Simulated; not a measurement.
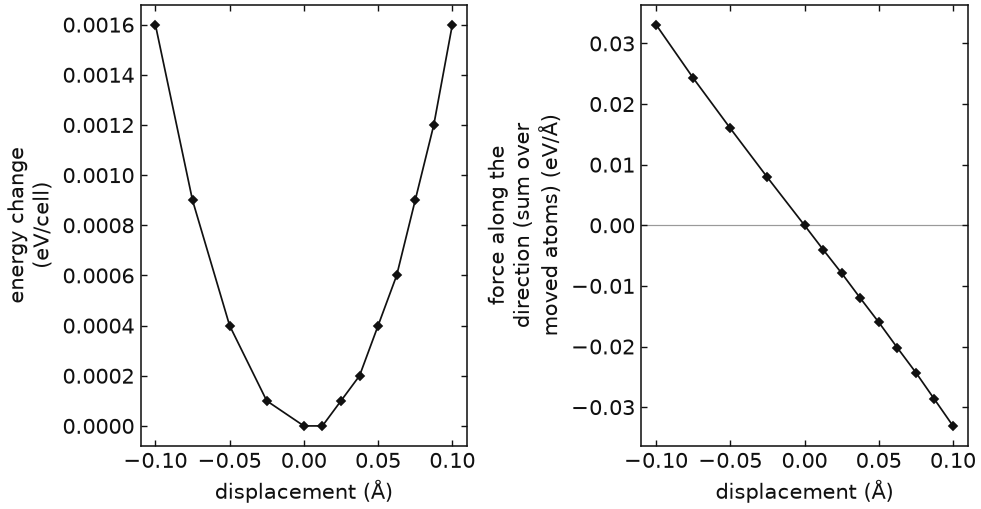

The picture above shows the energy change and force along the direction (sum over moved atoms) against displacement for NaH, space group Pm-3m (No. 221).

The given structure:
```yaml
crystal:
  lattice:
    - [2.95512, 0.00000, 0.00000]
    - [0.00000, 2.95512, 0.00000]
    - [0.00000, 0.00000, 2.95512]
  atoms:
    - { symbol: Na, position: [0.00000, 0.00000, 0.00000] }
    - { symbol: H, position: [0.50000, 0.50000, 0.50000] }
```

Computed with an electronic-structure code: all atoms of one element of a crystal moved along a line, all else fixed, by plane-wave density functional theory with PAW datasets, free energies less that of the undisturbed cell; scalar-relativistic. Level: LDA, no spin polarisation.

- wave cutoff: 420 eV
- k mesh: 12×12×12
- occupations: Gaussian
- smearing width: 0.05 eV
- k shift: (0, 0, 0) (mesh steps)
- start: as given
- moved element: H
- direction: (0.7071, −0.7071, 0) (Cartesian unit vector)

The points at displacement −0.075, −0.025, 0.05 and 0.1 follow from computed ones by symmetry.

Q: Where does the curve of the energy change have its lowest point?

A: The lowest computed point is at displacement 0.0000 Å (0.0000 eV/cell).

Q: How does the force along the direction (sum over moved atoms) vary with displacement?

A: It falls from 0.0331 eV/Å at displacement −0.1000 Å to −0.0331 eV/Å at 0.1000 Å, and changes sign near 0.000 Å.

Q: What does the calculation give for the harmonic force constant k (E = k x²/2 near the start)?

A: 0.317 eV/Å².

Note: reference crystal is not relaxed.

Time and hardware: 9 of the runs behind this (LDA single point; inputs of 2 atoms) took 1.3 to 6.2 s of wall time each (median 6 s), on one thread (processor not recorded). Launch command: `dft run input.yaml --threads 1 --pin off --max-ram 1228MiB --backend cpu --events-out ev --progress --plain --runs-dir out`. The program was a development build.
